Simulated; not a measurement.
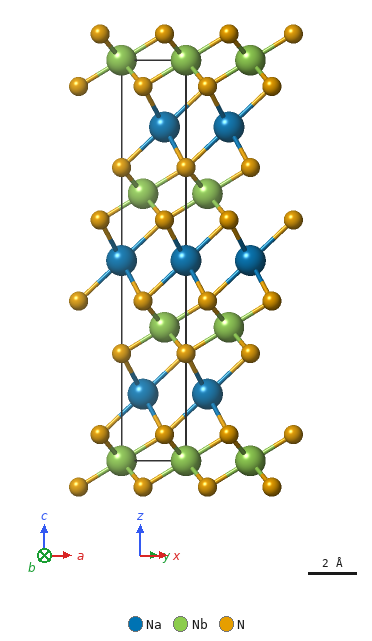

Crystalline NaNbN2 (R-3m): the ratio of the cell's length along z to its lengths across, counted as 1 for the reference, is changed at fixed volume (a c/a path), with the atoms kept at their fractional coordinates. x, y and z are the Cartesian axes of the input. The picture shows the reference cell. Style: ball-and-stick. Shown: the conventional cell (3 times the calculation's cell), repeated 2 × 2 × 1 with one cell outlined, along the b axis. Lengths and directions refer to the drawn axes.

These are results of DFT PBE, scalar-relativistic, plane waves, PAW, not measurements. Settings: plane-wave cutoff 420 eV; k-point mesh 12 × 12 × 12; occupations gaussian; smearing width 0.05 eV; no spin polarisation. Energies (free energies at the smearing named) are counted from the cell as listed in its source, which wasn't relaxed.

```
CELL_PARAMETERS angstrom
1.57207 0.90763 5.64426
-1.57207 0.90763 5.64426
0.00000 -1.81527 5.64426
ATOMIC_POSITIONS crystal
Na 0.50000 0.50000 0.50000
Nb 0.00000 0.00000 0.00000
N 0.73215 0.73215 0.73215
N 0.26785 0.26785 0.26785
```

What energies does the calculation give (the relative ratio: 0.80, 0.85, 0.92, 0.96, 1.00, 1.05, 1.10, 1.20, 1.30)?

Answer.
```csv
axial ratio over its reference value,E − E(ref) (meV/atom)
0.80,271
0.85,156
0.92,47
0.96,13
1.00,0
1.05,11
1.10,51
1.20,210
1.30,451
```

The lowest computed point lies at the relative ratio 1.00 (0 meV/atom). At the ends of the scan the energy is 271 meV/atom (0.80) and 451 meV/atom (1.30). The unrelaxed reference is under a pressure of −1.5 GPa. The distortion keeps the space group R-3m. At the relative ratio 1.30 the cell of the drawing goes a 3.144 → 2.881 Å, b 3.144 → 2.881 Å, c 16.933 → 20.169 Å. The band gap on the mesh, 0.97 eV in the reference, closes at 1.20, 1.30.

Cost: 9 of the runs behind this (PBE single point; inputs of 4 atoms) took 15 to 21 s of wall time each (median 16 s), on one thread (processor not recorded). Launch command: `dft run input.yaml --threads 1 --pin off --max-ram 1228MiB --backend cpu --events-out ev --progress --plain --runs-dir out`. The program was a development build.
